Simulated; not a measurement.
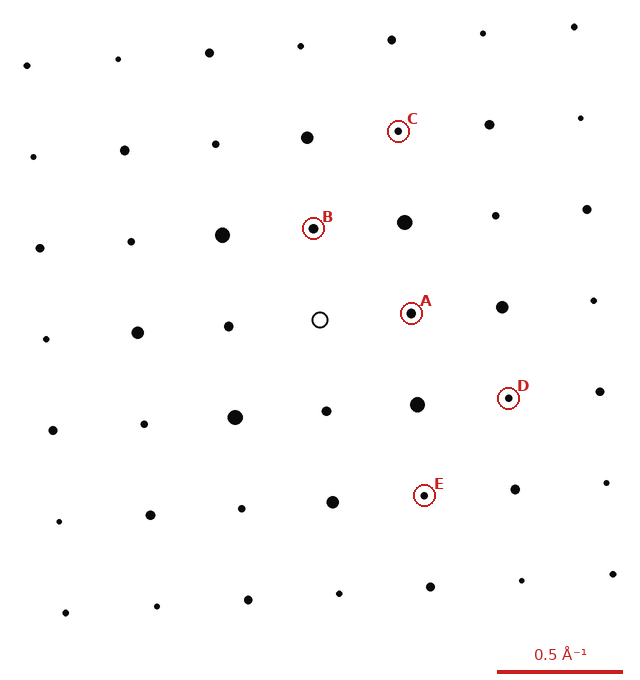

The pattern is a kinematic simulation for 80 kV electrons (no multiple scattering; isotropic B = 0.8 Å²). The zone axis points towards the electron source and the pattern is seen from the source side.

The sample is MnPt, space group P4/mmm (No. 123), a = 2.73 Å, c = 3.71 Å. Structure: the input geometry of an electronic-structure calculation (not necessarily at equilibrium).

| atom | site | symmetry | x | y | z |
| --- | --- | --- | --- | --- | --- |
| Mn | 1a | 4/mmm | 0.0000 | 0.0000 | 0.0000 |
| Pt | 1d | 4/mmm | 0.5000 | 0.5000 | 0.5000 |

Spot A is indexed -1 0 0 and spot B 0 -1 0.

### Give hkl for C, D, E.

C = A + 2B = -1 -2 0 (d = 1.219 Å). D = 2A − B = -2 1 0 (d = 1.219 Å). E = A − 2B = -1 2 0 (d = 1.219 Å).

### Which zone axis is this?

The cross product of A and B is parallel to [001]; every spot obeys hu + kv + lw = 0.

### What are the spacings of A and B and the angle between them?

d(A) = 2.726 Å, d(B) = 2.726 Å, and the angle is 90.0°.

Cost: the run behind this (4 atoms in its input) took 13 s of wall time on 2 threads (processor not recorded). The program was a development build.
